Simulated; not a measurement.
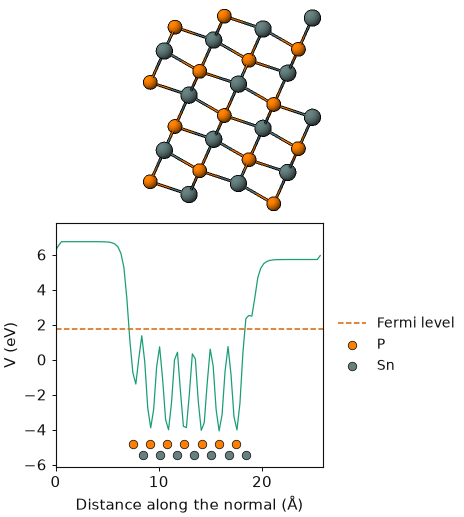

Write a caption with the findings.

Plane-averaged electrostatic potential energy of an electron across the slab; circles at the bottom mark the heights of the atoms. The structure is drawn too. System: a (211) slab cut from SnP (I4mm), unrelaxed, ended by Sn above and P below, 14 atoms in the cell. Computed with an electronic-structure code: DFT PBE, scalar-relativistic, plane waves, PAW, no spin polarisation, 9×5×1 k mesh, 420 eV cutoff, Gaussian smearing of 0.1 eV.

The work function is 4.00 eV at the right face and 5.01 eV at the left. The vacuum level is 1.02 eV higher at the left than at the right, so the slab carries a dipole along its normal; the ramp in the vacuum, at or near the edge of the plot, is the dipole correction that keeps each side flat. The outermost atoms are 10.9 Å apart, which leaves 15.0 Å of vacuum in a cell 25.9 Å high.

The atoms aren't at rest in this cell (largest force 1.2 eV/Å), so the relaxed material can differ.

Run time: the PBE single point behind this (14 atoms in its input) took 4.1 min of wall time on one thread (processor not recorded). Command: `dft run input.yaml --threads 1 --pin off --max-ram 3072MiB --backend cpu --events-out ev --progress --plain --runs-dir out`. The program was a development build.
